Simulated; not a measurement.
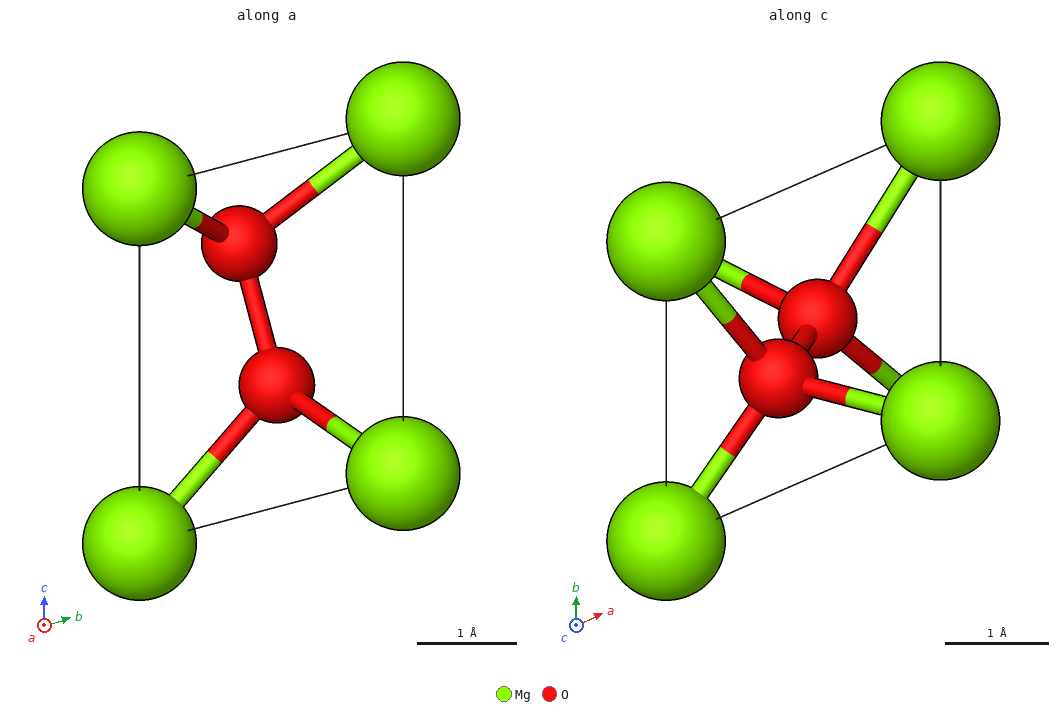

Ball-and-stick drawing of the structure, looking along the a axis and along the c axis. The parallelepiped is the unit cell.

MgO₂, a = 3.21 Å, b = 3.21 Å, c = 3.95 Å, α = 66.06°, β = 66.06°, γ = 60.00°.

Run with an electronic-structure code, DFT r2SCAN, scalar-relativistic, plane waves, PAW and these settings: plane waves up to 500 eV, k-points about 0.19 Å⁻¹ apart, Gaussian smearing of 0.05 eV, no spin polarisation.

### What does the calculation say: metal or gapped?

A semiconductor at this level, with a gap of 2.90 eV on the k-mesh (the true edges may lie between mesh points, so the gap can be somewhat smaller).

### What is the pressure at this volume?

The computed pressure is -3.1 GPa (stretched: it would shrink). The stress isn't hydrostatic: its largest component is 6.0 GPa in size.

Provenance: a structure listed in the Materials Project. The cell was then strained or its atoms displaced on purpose. It was run through an electronic-structure code as a DFT input.

At this level of theory the cell isn't at rest (force components up to 1.3 eV/Å), so its distances can differ from those at equilibrium, the more so the softer the solid.

Time and hardware: the r2SCAN single point behind this (3 atoms in its input) took 42 s (wall time) on one thread of Intel Xeon 6975P-C (Granite Rapids), with a peak memory of 0.91 GiB. The host was shared, so the time is rough. The program was a development build.
